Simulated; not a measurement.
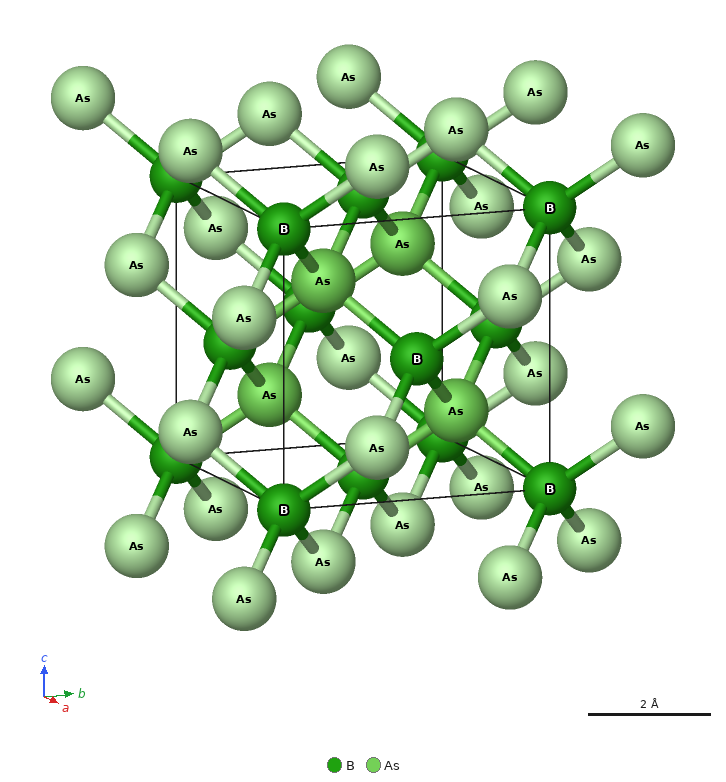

The structure as given in the input (ball-and-stick view of the cell 4 times as large as that of the calculation, set on its symmetry axes, seen slightly off an axis; neighbours outside the cell are drawn fainter).

## Run report: BAs, field-gradient calculation

BAs (F-43m, 2 atoms in the cell), computed with DFT, PBE, PAW with the program's default frozen-core files, scalar-relativistic, no spin polarisation.

The structure derives from an entry of the Crystallography Open Database. Its volume is 0.96 times that of the source entry. It belongs to a series of runs on one base structure; here: volume scaled by 0.96, PAW files.

## Output
```
Engine: dft, x86_64-unknown-linux-gnu
Pseudopotentials: kind: paw
Pseudopotential: B, paw, valence charge 3, recommended cutoff 420 eV (normal), B.paw
Pseudopotential: As, paw, valence charge 15, recommended cutoff 420 eV (normal), As.paw
Functional definition: PBE
  parameter kappa = 0.804
  parameter beta = 0.06672455060314922
  exchange = pbe_x(kappa = kappa, mu = beta*pi^2/3)
  correlation = pbe_c(beta = beta)
Crystal: 2 atoms, lattice volume = 26.162 Å³
Basis set: ecut = 420 eV, 531 PW (Γ), exchange–correlation on 48×48×48 points (8 copies of the dense FFT grid, shifted against one another)
Bands: 13, of which v1, the nominal top of the filled ones, is band 9 counted from 1 (8 counted from 0)
Symmetry: 24 space group operations
Space group: F-43m (ITA 216), of the structure as read, at distance tolerance 3.0e-5 Å
k-points: 120 of 3375 (time reversal used)
Non-local potential: B, projectors of the file, l = 0: 2, l = 1: 2, l = 2: 1
Non-local potential: As, projectors of the file, l = 0: 2, l = 1: 2, l = 2: 3, l = 3: 1
PAW form: soft (Blöchl's): semilocal exchange-correlation on the pseudo side does not see the compensation charge
PAW one-centre angular grid: B, 110 points (default); XC on 64 Gauss nodes
PAW one-centre angular grid: As, 590 points (default); XC on 64 Gauss nodes
Initial density: superposition of atomic densities (neutral atoms: chi_scale 0, normalization atom), corrected by the library's trained network
Initial wavefunctions: pseudopotential atomic-orbital guess
Functional: x = pbe(κ = 0.804, μ = 0.2195149727645171), c = pbe(β = 0.06672455060314922)
SCF iter   1: F=—  HF=-5012.060773 eV  |F-HF|=—  |Δ(HF+E_count)|=         —  Δρ=9.49e-4  dr2=1.82e-4  ethr=1.77e-3  ⟨swp⟩=5.9  Hψ=8882  notcnv=0
preconditioner: auto → none  [insulator: Δε(μ)=1.143 eV  Ē_g=12.742 eV  σ=0.030 eV  W_gap=1.00  n_scr=8 (ndim 8)  ℏωp=20.5 eV  f_vac=0.000  D(μ)=0.00/eV (n_scr^D=0)  ε∞_Penn≈3.6]
SCF iter   2: F=—  HF=-5012.060974 eV  |F-HF|=—  |Δ(HF+E_count)|=   2.01e-4  Δρ=5.55e-4  dr2=5.50e-5  ethr=1.01e-6  ⟨swp⟩=2.1  Hψ=3603  notcnv=0
SCF iter   3: F=—  HF=-5012.060984 eV  |F-HF|=—  |Δ(HF+E_count)|=   9.53e-6  Δρ=3.19e-4  dr2=1.19e-5  ethr=3.06e-7  ⟨swp⟩=2.0  Hψ=2608  notcnv=0
SCF iter   4: F=—  HF=-5012.061017 eV  |F-HF|=—  |Δ(HF+E_count)|=   3.32e-5  Δρ=7.54e-5  dr2=1.54e-6  ethr=6.63e-8  ⟨swp⟩=2.0  Hψ=2640  notcnv=0
SCF iter   5: F=—  HF=-5012.061015 eV  |F-HF|=—  |Δ(HF+E_count)|=   2.05e-6  Δρ=3.40e-5  dr2=3.65e-7  ethr=8.55e-9  ⟨swp⟩=2.2  Hψ=2509  notcnv=0
SCF iter   6: F=-5012.061015 eV  HF=-5012.061015 eV  |F-HF|=4.56e-8  |Δ(HF+E_count)|=   2.03e-7  Δρ=1.06e-5  dr2=2.17e-8  ethr=5.56e-10  ⟨swp⟩=8.5  Hψ=11072  notcnv=0
SCF 1 converged in 6 iterations: F = -5012.061015 eV  dr2 = 2.17e-8
  greatest PAW one-centre occupation: 0.999 electrons in one spin orbital (limit 2), on the As atom at site 1 (counted from 0), in its partial waves of l = 2
SCF converged after 6 iterations
Free energy (F): -5012.061015 eV
Harris-Foulkes:  -5012.061015 eV  (|F-HF|=4.56e-8)
Internal energy: -5012.061015 eV  (E = F + TS)
E sigma→0 (E₀):  -5012.061015 eV
Fermi energy:    12.350523 eV
--- Per-component energies (eV) ---
  E_band       = -200.299039
  E_kinetic    = 153.912755
  E_local      = -1657.921099  (includes V_loc(G=0)·N_el)
  E_nonlocal   = -657.710033
  E_hartree    = 926.501305
  E_xc         = -112.102872
  E_vxc        = -118.547864  (∫ρ·V_xc dr)
  E_paw        = -1915.322389  (= ΣΔE_a)
  E_vpaw       = 226.971348  (= ΣTr[D̂ρ^β])
  E_aug_tail   = 0.000006  (compensation charges beyond the density's cutoff)
  E_ewald      = -1749.418689
  E_smearing   = -0.000000  (= −TS)
  E_closure    = -0.000000  (closes the sum)
  Σ components = -5012.061015   (vs F -5012.061015, Δ=0.00e0)
--- Forces (eV/Å), atoms counted from 1 ---
  atom   1  B     -0.00000000     0.00000000     0.00000000
  atom   2  As    -0.00000000     0.00000000    -0.00000000
  max |Σ_I F_I| component: 5.24e-16 eV/Å
--- Stress (GPa, compression-positive) ---
        9.093791       0.000000      -0.000000
        0.000000       9.093791       0.000000
       -0.000000       0.000000       9.093791
  P = ⅓ Tr σ = 9.0938 GPa (90.938 kbar)
--- PAW observables at the nuclei: V_zz in 10²¹ V/m², potentials from the cell's mean, atoms counted from 1 ---
  atom   1  B  V_zz =    -0.000000   η = 0.0000   by run symmetry: forbidden
            electrostatic potential = -327.654640 V   contact ρ = 486.258931 e/Å³
  atom   2  As V_zz =    -0.000000   η = 0.0000   by run symmetry: forbidden
            electrostatic potential = -4516.966220 V   contact ρ = 235479.396503 e/Å³
--- Band table (eV; the first three rows and the last of 120) ---
  k-point 0: bands = ["-24.0793", "-24.0793", "-24.0793", "-24.0532", "-24.0532", "-3.9931", "11.7895", "11.7895", "11.7895", "15.1231", "15.1231", "15.1231", "16.9875"]
  k-point 1: bands = ["-24.0791", "-24.0788", "-24.0788", "-24.0532", "-24.0532", "-3.9172", "11.0674", "11.6371", "11.6371", "15.2948", "15.3231", "15.3231", "17.3545"]
  k-point 2: bands = ["-24.0786", "-24.0777", "-24.0777", "-24.0532", "-24.0532", "-3.6908", "9.5843", "11.2817", "11.2817", "15.3342", "15.7897", "15.7897", "18.2832"]
  k-point 119: bands = ["-24.0755", "-24.0705", "-24.0611", "-24.0564", "-24.0497", "0.5318", "3.5641", "5.8850", "6.6582", "16.6657", "17.9546", "18.8639", "19.4369"]
```

## File rho_z.tsv
```
# z_ang	rho[e/angstrom^3]
# format = dft-planar-average/11
# lattice	0.000000000	2.356219016	2.356219016
# lattice	2.356219016	0.000000000	2.356219016
# lattice	2.356219016	2.356219016	0.000000000
# sites	2
# site	5	0.000000000	0.000000000	0.000000000
# site	33	3.534328524	3.534328524	3.534328524
0.000000	4.772997e-1
0.138842	3.946215e-1
0.277683	3.383300e-1
0.416525	2.944706e-1
0.555366	2.576740e-1
0.694208	2.273592e-1
0.833049	2.045610e-1
0.971891	1.903989e-1
1.110732	1.854980e-1
1.249574	1.898578e-1
1.388415	2.040368e-1
1.527257	2.329180e-1
1.666098	2.917132e-1
1.804940	4.107367e-1
1.943782	6.298740e-1
2.082623	9.701183e-1
2.221465	1.388148e0
2.360306	1.758325e0
2.499148	1.929111e0
2.637989	1.828681e0
2.776831	1.520143e0
2.915672	1.147054e0
3.054514	8.297456e-1
3.193355	6.115940e-1
```

## File v_z.tsv
```
# z_ang	v_es[eV]	v_tot[eV]
# format = dft-planar-average/11
# xc	pbe
# density_cutoff_ev	1680
# datasets	B=:simpson_from_first_knot:soft	As=:simpson_from_first_knot:soft
# lattice	0.000000000	2.356219016	2.356219016
# lattice	2.356219016	0.000000000	2.356219016
# lattice	2.356219016	2.356219016	0.000000000
# sites	2
# site	5	0.000000000	0.000000000	0.000000000
# site	33	3.534328524	3.534328524	3.534328524
0.000000	8.981771e-1	-1.122445e1
0.138842	2.252919e0	-9.330163e0
0.277683	4.291152e0	-6.661943e0
0.416525	6.547290e0	-3.768619e0
0.555366	8.652329e0	-1.091531e0
0.694208	1.040161e1	1.155694e0
0.833049	1.161918e1	2.772692e0
0.971891	1.223312e1	3.655011e0
1.110732	1.235423e1	3.904616e0
1.249574	1.201225e1	3.542139e0
1.388415	1.113340e1	2.490004e0
1.527257	9.897754e0	9.430509e-1
1.666098	8.701912e0	-6.910106e-1
1.804940	7.876511e0	-2.088135e0
1.943782	7.524187e0	-3.115851e0
2.082623	7.523423e0	-3.801269e0
2.221465	7.641947e0	-4.294232e0
2.360306	7.629129e0	-4.810718e0
2.499148	7.184518e0	-5.632704e0
2.637989	6.098641e0	-6.954309e0
2.776831	4.465772e0	-8.671286e0
2.915672	2.672492e0	-1.040653e1
3.054514	1.219879e0	-1.166744e1
3.193355	5.449049e-1	-1.201592e1
```

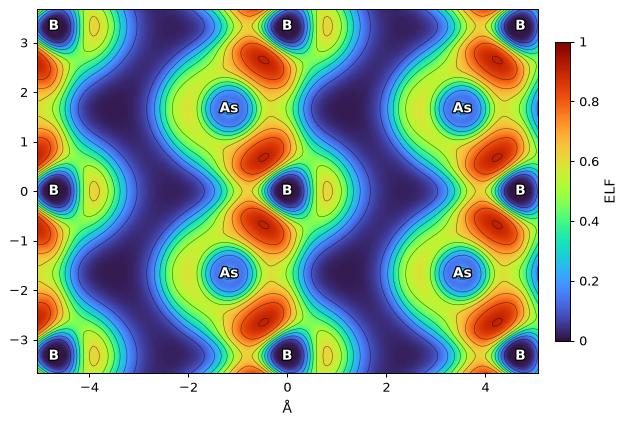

ELF on the (101) plane of the conventional cell. In a PAW calculation such maps are meaningful between the atoms, not at the nuclei.

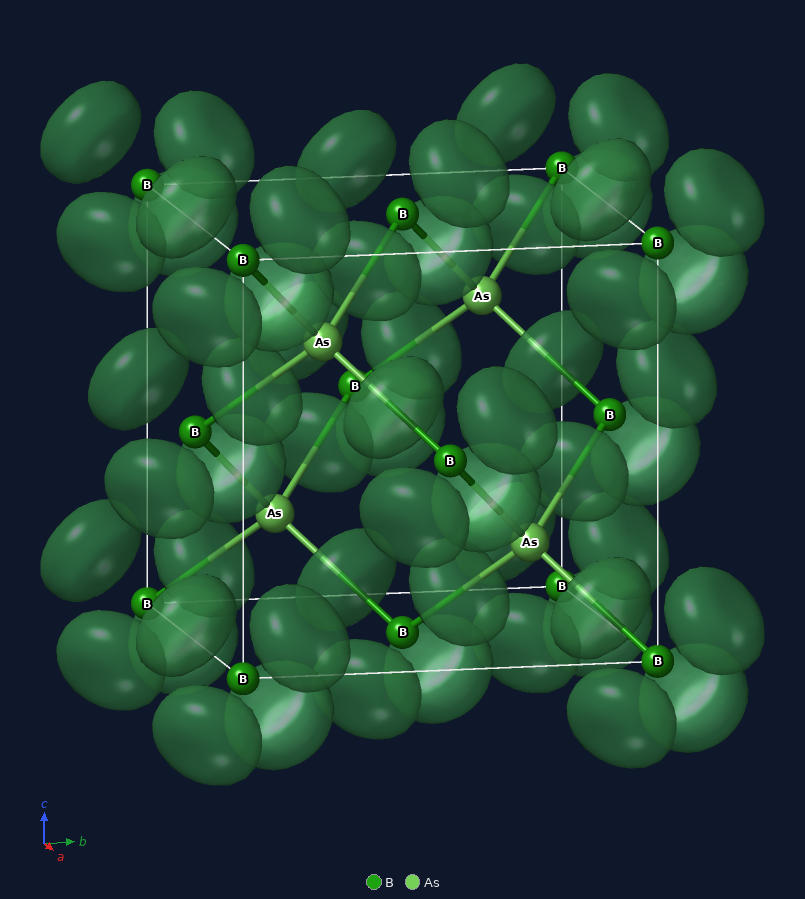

Isosurface of the electron localisation function at 0.7 (green), seen slightly off an axis. Only the valence region is drawn (cores and ρ < 0.01 e/Å³ removed). Sticks mark near contacts. The outline is the cell set on symmetry axes.

This output came from the following input.

## Input
```yaml
crystal:
  lattice:
    - [0.0, 2.3562190158, 2.3562190158]
    - [2.3562190158, 0.0, 2.3562190158]
    - [2.3562190158, 2.3562190158, 0.0]
  atoms:
    - { symbol: B, position: [0.0, 0.0, 0.0] }
    - { symbol: As, position: [0.75, 0.75, 0.75] }
kpoints:
  mp_grid: { grid: [15, 15, 15] }
scf:
  occupations: { method: fermi_dirac, width: 0.03 }
hamiltonian:
  xc: pbe
  pseudopotentials: { kind: paw }
output:
  forces: true
  stress: true
  eigenvalues: true
  efg: { contact_densities: true }
  write_density: true
  write_potential: true
  elf: true
  volumetric_format: npy
```

Launched with:
```bash
dft run input.yaml --threads 1 --pin off --max-ram 3072MiB --backend cpu --events-out ev --progress --plain --runs-dir out
```

## Summary

```csv
quantity,value
outcome,converged
space group (tolerance 0.01 Å),F-43m (216)
electrons treated,18
free energy,−5012.0610 eV
Fermi energy,12.351 eV
gap on the k-point mesh,1.14 eV
pressure,9.09 GPa
field gradient V_zz (10²¹ V/m²),zero at all sites
largest force (length of the vector),under 0.001 eV/Å
hardware,"1 thread of Intel Xeon (Sapphire Rapids), 64 GiB of memory available, shared host"
wall time,6.5 s
peak memory,0.43 GiB
```

## Remarks

The cell is under a pressure of 9.1 GPa at this level, so it is not at its volume of zero pressure.
